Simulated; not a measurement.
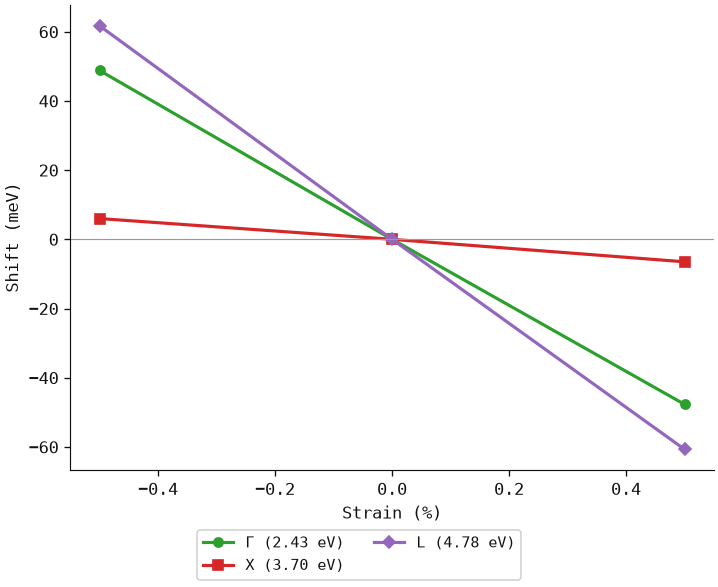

Shifts of the lowest conduction level at the points named, against the centre of the valence top at Γ (unstrained energies in the legend).

System: antifluorite-type Na₂S, space group Fm-3m, 3 atoms in the primitive cell, in a cell relaxed beforehand; cubic a = 6.501 Å. Here all lengths are changed by ±0.5 %, and the atoms are carried along without relaxing. Computed with an electronic-structure code: PBEsol, built-in PAW set, no spin polarisation, no spin-orbit coupling, 6×6×6 k mesh, 420 eV cutoff, fixed occupations.

Question: How fast does each conduction level move?

Answer: For each 1 % of strain: −97 meV at Γ, −13 meV at X and −122 meV at L. Over dlnV = 3 % that gives deformation potentials of −3.2 eV at Γ, −0.4 eV at X and −4.1 eV at L, against the valence top.

The PAW data sets were made with another functional. LDA, GGA and most meta-GGA functionals understate gaps.

Run times: 3 timed runs behind this (inputs of 3 atoms) took 0.42 to 0.46 s of wall time each, on 2 threads of AMD EPYC 9R45 (Zen 5). The hosts were shared with other jobs. The program was a development build.
